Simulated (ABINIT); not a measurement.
# Hubbard response calculation, with input and output: Ni3Si (part 1 of 4)

The run: hubbard response calculation of Ni3Si (Pm-3m, 4 atoms in the cell). Method and program: Kohn-Sham DFT of a periodic cell, LDA-Teter, DFT+U, JTH PAW LDA v2.0, spin-polarised (ABINIT 10.8.3).

The structure derives from an entry of the Crystallography Open Database. Some settings of this run were made unusual or wrong on purpose.

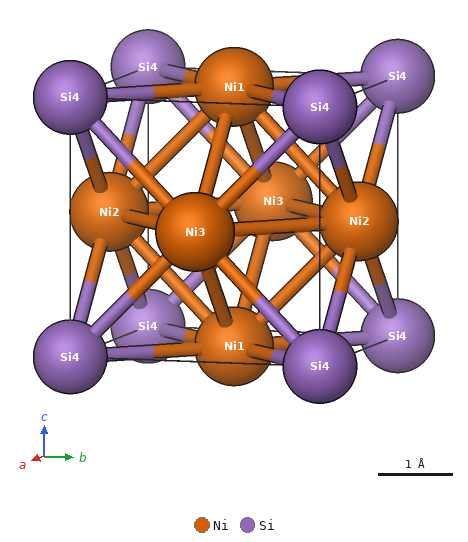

Figure 1. The input geometry (ball-and-stick view of the cell of the calculation, seen slightly off an axis; atoms are numbered from 1 in the order of the input). An atom can appear more than once, as a periodic image. Near neighbours in the periodic cell (some may lie outside the picture): Ni has 8 Ni at 2.50 Å and 4 Si at 2.50 Å; Si has 12 Ni at 2.50 Å.

The input
```
# Datasets
ndtset 3

# Pseudopotentials
pp_dirpath "./"
pseudos "Ni.LDA_PW-JTH.xml, Si.LDA_PW-JTH.xml"

# Structure
structure "poscar:POSCAR"
natom 4

# Plane-wave basis
ecut 41.0
pawecutdg 63.0

# k points
kptopt 2
ngkpt 4 4 4
nshiftk 1
shiftk 0.0 0.0 0.0

# Exchange and correlation
ixc 1

# Bands and occupations
nband 36
occopt 4
tsmear 0.1 eV

# Spin
nsppol 2
spinat
     0.0000000000     0.0000000000     1.0000000000
     0.0000000000     0.0000000000    -1.0000000000
     0.0000000000     0.0000000000     1.0000000000
     0.0000000000     0.0000000000     0.0000000000
nsym 1

# DFT+U
usepawu 1
lpawu 2 -1
upawu 0.0 0.0 eV
jpawu 0.0 0.0 eV
dmatpuopt 3

# SCF cycle
nstep 75
tolvrs 0.001

# Output
prteig 0
prtebands 0
prtden 0
prtwf 0

# Linear response
irdwfk 1
macro_uj 4
pawujat 1
pawujv1 -0.1 eV
pawujv2 0.05 eV
pawujv3 0.1 eV
```

File POSCAR
```
SiNi3
1.0
    3.5420000000      0.0000000000      0.0000000000
    0.0000000000      3.5420000000      0.0000000000
    0.0000000000      0.0000000000      3.5420000000
Ni Si
3 1
Direct
    0.5000000000      0.5000000000      0.0000000000  Ni
    0.5000000000      0.0000000000      0.5000000000  Ni
    0.0000000000      0.5000000000      0.5000000000  Ni
    0.0000000000      0.0000000000      0.0000000000  Si
```

File gs.abi
```
# Pseudopotentials
pp_dirpath "./"
pseudos "Ni.LDA_PW-JTH.xml, Si.LDA_PW-JTH.xml"

# Structure
structure "poscar:POSCAR"
natom 4

# Plane-wave basis
ecut 41.0
pawecutdg 63.0

# k points
kptopt 2
ngkpt 4 4 4
nshiftk 1
shiftk 0.0 0.0 0.0

# Exchange and correlation
ixc 1

# Bands and occupations
nband 36
occopt 4
tsmear 0.1 eV

# Spin
nsppol 2
spinat
     0.0000000000     0.0000000000     1.0000000000
     0.0000000000     0.0000000000    -1.0000000000
     0.0000000000     0.0000000000     1.0000000000
     0.0000000000     0.0000000000     0.0000000000
nsym 1

# DFT+U
usepawu 1
lpawu 2 -1
upawu 0.0 0.0 eV
jpawu 0.0 0.0 eV
dmatpuopt 3

# SCF cycle
nstep 120
tolvrs 1.0e-9

# Output
prteig 0
prtebands 0
prtden 0
```

Hardware: 1 thread of AMD EPYC (Zen 3), 192 GiB of memory available, shared host.

Launch command:
```bash
abinit gs.abi > log 2>&1
ln -s gso_WFK runi_DS1_WFK
ln -s gso_WFK runi_DS2_WFK
ln -s gso_WFK runi_DS3_WFK
abinit run.abi > log 2>&1
lruj runo_DS1_LRUJ.nc runo_DS2_LRUJ.nc runo_DS3_LRUJ.nc > lruj.log 2>&1
```

What the program printed
```
.Version 10.8.3 of ABINIT
 DATASET    1 : space group P1 (#  1); Bravais aP (primitive triclinic)
================================================================================
 Values of the parameters that define the memory need for DATASET  1.
     intxc =       0    ionmov =       0      iscf =      17    lmnmax =      18
     lnmax =       6     mgfft =      40  mpssoang =       3    mqgrid =    3001
     natom =       4  nloc_mem =       2    nspden =       2   nspinor =       1
    nsppol =       2      nsym =       1    n1xccc =       1    ntypat =       2
    occopt =       4   xclevel =       1
       mpw =        3771          nfft =       64000          nkpt =          36
 PAW method is used; the additional fine FFT grid is defined by:
   mgfftf=        48    nfftf =    110592
================================================================================
================================================================================

 DATASET    2 : space group P1 (#  1); Bravais aP (primitive triclinic)
================================================================================
 Values of the parameters that define the memory need for DATASET  2.
     intxc =       0    ionmov =       0      iscf =      17    lmnmax =      18
     lnmax =       6     mgfft =      40  mpssoang =       3    mqgrid =    3001
     natom =       4  nloc_mem =       2    nspden =       2   nspinor =       1
    nsppol =       2      nsym =       1    n1xccc =       1    ntypat =       2
    occopt =       4   xclevel =       1
       mpw =        3771          nfft =       64000          nkpt =          36
 PAW method is used; the additional fine FFT grid is defined by:
   mgfftf=        48    nfftf =    110592
================================================================================
================================================================================

 DATASET    3 : space group P1 (#  1); Bravais aP (primitive triclinic)
================================================================================
 Values of the parameters that define the memory need for DATASET  3.
     intxc =       0    ionmov =       0      iscf =      17    lmnmax =      18
     lnmax =       6     mgfft =      40  mpssoang =       3    mqgrid =    3001
     natom =       4  nloc_mem =       2    nspden =       2   nspinor =       1
    nsppol =       2      nsym =       1    n1xccc =       1    ntypat =       2
    occopt =       4   xclevel =       1
       mpw =        3771          nfft =       64000          nkpt =          36
 PAW method is used; the additional fine FFT grid is defined by:
   mgfftf=        48    nfftf =    110592
================================================================================
================================================================================

--------------------------------------------------------------------------------
------------- Echo of variables that govern the present computation ------------
--------------------------------------------------------------------------------
 -outvars: echo values of preprocessed input variables --------
            acell      1.0000000000E+00  1.0000000000E+00  1.0000000000E+00 Bohr
              amu      5.86900000E+01  2.80855000E+01
         atvshift1      -0.00367   -0.00367   -0.00367   -0.00367   -0.00367
                         0.00367    0.00367    0.00367    0.00367    0.00367
                         0.00000    0.00000    0.00000    0.00000    0.00000
                         0.00000    0.00000    0.00000    0.00000    0.00000
                         0.00000    0.00000    0.00000    0.00000    0.00000
                         0.00000    0.00000    0.00000    0.00000    0.00000
                         0.00000    0.00000    0.00000    0.00000    0.00000
                         0.00000    0.00000    0.00000    0.00000    0.00000
         atvshift2       0.00184    0.00184    0.00184    0.00184    0.00184
                        -0.00184   -0.00184   -0.00184   -0.00184   -0.00184
                         0.00000    0.00000    0.00000    0.00000    0.00000
                         0.00000    0.00000    0.00000    0.00000    0.00000
                         0.00000    0.00000    0.00000    0.00000    0.00000
                         0.00000    0.00000    0.00000    0.00000    0.00000
                         0.00000    0.00000    0.00000    0.00000    0.00000
                         0.00000    0.00000    0.00000    0.00000    0.00000
         atvshift3       0.00367    0.00367    0.00367    0.00367    0.00367
                        -0.00367   -0.00367   -0.00367   -0.00367   -0.00367
                         0.00000    0.00000    0.00000    0.00000    0.00000
                         0.00000    0.00000    0.00000    0.00000    0.00000
                         0.00000    0.00000    0.00000    0.00000    0.00000
                         0.00000    0.00000    0.00000    0.00000    0.00000
                         0.00000    0.00000    0.00000    0.00000    0.00000
                         0.00000    0.00000    0.00000    0.00000    0.00000
           diemix      4.50000000E-01
        dmatpuopt           3
             ecut      4.10000000E+01 Hartree
           irdwfk           1
           jdtset        1    2    3
           kptopt           2
         kptrlatt        4    0    0      0    4    0      0    0    4
          kptrlen      2.67736398E+01
            lpawu           2      -1
         macro_uj        4
            natom           4
            nband          36
        natvshift        5
           ndtset           3
            ngfft          40      40      40
          ngfftdg          48      48      48
             nkpt          36
           nspden           2
           nsppol           2
            nstep          75
             nsym           1
           ntypat           2
           occopt           4
        pawecutdg      6.30000000E+01 Hartree
           pawujv1    -3.6749322176E-03 Hartree
           pawujv2     1.8374661088E-03 Hartree
           pawujv3     3.6749322176E-03 Hartree
           prtden           0
        prtebands           0
           prteig           0
            prtwf           0
            rprim      6.6934099380E+00  0.0000000000E+00  0.0000000000E+00
                       0.0000000000E+00  6.6934099380E+00  0.0000000000E+00
                       0.0000000000E+00  0.0000000000E+00  6.6934099380E+00
          spgroup           1
           spinat      0.0000000000E+00  0.0000000000E+00  1.0000000000E+00
                       0.0000000000E+00  0.0000000000E+00 -1.0000000000E+00
                       0.0000000000E+00  0.0000000000E+00  1.0000000000E+00
                       0.0000000000E+00  0.0000000000E+00  0.0000000000E+00
           tolvrs      1.00000000E-03
           tsmear      3.67493222E-03 Hartree
            typat      1  1  1  2
          usepawu           1
           useylm           1
           xangst      1.7710000000E+00  1.7710000000E+00  0.0000000000E+00
                       1.7710000000E+00  0.0000000000E+00  1.7710000000E+00
                       0.0000000000E+00  1.7710000000E+00  1.7710000000E+00
                       0.0000000000E+00  0.0000000000E+00  0.0000000000E+00
            xcart      3.3467049690E+00  3.3467049690E+00  0.0000000000E+00
                       3.3467049690E+00  0.0000000000E+00  3.3467049690E+00
                       0.0000000000E+00  3.3467049690E+00  3.3467049690E+00
                       0.0000000000E+00  0.0000000000E+00  0.0000000000E+00
             xred      5.0000000000E-01  5.0000000000E-01  0.0000000000E+00
                       5.0000000000E-01  0.0000000000E+00  5.0000000000E-01
                       0.0000000000E+00  5.0000000000E-01  5.0000000000E-01
                       0.0000000000E+00  0.0000000000E+00  0.0000000000E+00
            znucl       28.00000   14.00000

================================================================================

 chkinp: Checking input parameters for consistency, jdtset=   1.

 chkinp: Checking input parameters for consistency, jdtset=   2.

 chkinp: Checking input parameters for consistency, jdtset=   3.

================================================================================
== DATASET  1 ==================================================================

--- !DatasetInfo
iteration_state: {dtset: 1, }
dimensions: {natom: 4, nkpt: 36, mband: 36, nsppol: 2, nspinor: 1, nspden: 2, mpw: 3771, }
cutoff_energies: {ecut:  41.0, pawecutdg:  63.0, }
electrons: {nelect:   5.80000000E+01, charge:   0.00000000E+00, occopt:   4.00000000E+00, tsmear:   3.67493222E-03, }
meta: {optdriver: 0, ionmov: 0, optcell: 0, iscf: 17, paral_kgb: 0, }
...

 Exchange-correlation functional for the present dataset will be:
  LDA: new Teter (4/93) with spin-polarized option - ixc=1
  S. Goedecker, M. Teter, J. Huetter, PRB 54, 1703 (1996)

 Real(R)+Recip(G) space primitive vectors, cartesian coordinates (Bohr,Bohr^-1):
 R(1)=  6.6934099  0.0000000  0.0000000  G(1)=  0.1494007  0.0000000  0.0000000
 R(2)=  0.0000000  6.6934099  0.0000000  G(2)=  0.0000000  0.1494007  0.0000000
 R(3)=  0.0000000  0.0000000  6.6934099  G(3)=  0.0000000  0.0000000  0.1494007
 Unit cell volume ucvol=  2.9987639E+02 bohr^3
 Angles (23,13,12)=  9.00000000E+01  9.00000000E+01  9.00000000E+01 degrees

 Coarse grid specifications (used for wave-functions):

 getcut: wavevector=  0.0000  0.0000  0.0000  ngfft=  40  40  40
         ecut(hartree)=     41.000   => boxcut(ratio)=   2.07327

 Fine grid specifications (used for densities):

 getcut: wavevector=  0.0000  0.0000  0.0000  ngfft=  48  48  48
         ecut(hartree)=     63.000   => boxcut(ratio)=   2.00705

--- Pseudopotential description ------------------------------------------------
- pspini: atom type   1  psp file is ./Ni.LDA_PW-JTH.xml
 Pseudopotential format is: paw10
 basis_size (lnmax)=  6 (lmn_size= 18), orbitals=   0   0   1   1   2   2
 Spheres core radius: rc_sph= 1.81432190
 Shapefunction is SIN type: shapef(r)=[sin(pi*r/rshp)/(pi*r/rshp)]**2
 Radius for shape functions =  1.60094920
 Compensation charge density is not taken into account in XC energy/potential

- pspini: atom type   2  psp file is ./Si.LDA_PW-JTH.xml
 Pseudopotential format is: paw10
 basis_size (lnmax)=  4 (lmn_size=  8), orbitals=   0   0   1   1
 Spheres core radius: rc_sph= 1.90944987
 Shapefunction is BESSEL type: shapef(r,l)=aa(1,l)*jl(q(1,l)*r)+aa(2,l)*jl(q(2,l)*r)
 Radius for shape functions =  1.60149249
 Compensation charge density is not taken into account in XC energy/potential

   4.01706206E+03                                ecore*ucvol(ha*bohr**3)
--------------------------------------------------------------------------------

-inwffil : will read wavefunctions from disk file runi_DS1_WFK

 ******************************************
 DFT+U Method used: FLL
 ******************************************

================================================================================

--- !BeginCycle
iteration_state: {dtset: 1, }
solver: {iscf: 17, nstep: 75, nline: 4, wfoptalg: 10, }
tolerances: {tolvrs: 1.00E-03, }
...

     iter   Etot(hartree)      deltaE(h)  residm     nres2   difmagsph maxmagsph
 ETOT  1  -517.12285728310    -5.171E+02 5.076E-05 8.089E-02 9.295E-02 9.295E-02
 ETOT  2  -517.12293125223    -7.397E-05 3.765E-05 9.578E-02 1.277E-02 1.057E-01
 ETOT  3  -517.12343186329    -5.006E-04 1.336E-04 8.729E-01 2.352E-02 1.292E-01
 ETOT  4  -517.12301257695     4.193E-04 1.475E-04 2.818E-02 2.833E-03 1.283E-01
 ETOT  5  -517.12304955257    -3.698E-05 1.382E-05 2.859E-03 2.468E-02 1.530E-01
 ETOT  6  -517.12305940653    -9.854E-06 2.917E-05 2.331E-03 5.805E-03 1.588E-01
 ETOT  7  -517.12306328687    -3.880E-06 2.044E-04 3.903E-03 1.141E-03 1.581E-01
 ETOT  8  -517.12306390357    -6.167E-07 4.028E-05 1.900E-03 8.923E-04 1.573E-01
 ETOT  9  -517.12306386277     4.080E-08 1.742E-04 1.962E-04 8.961E-04 1.564E-01

 At SCF step    9       nres2   =  1.96E-04 < tolvrs=  1.00E-03 =>converged.
```

The ABINIT run behind this (4 atoms in its input) needed 28 min of wall time on one thread of AMD EPYC 7R43 (Zen 3). The machine was shared with other jobs, which can slow a run.
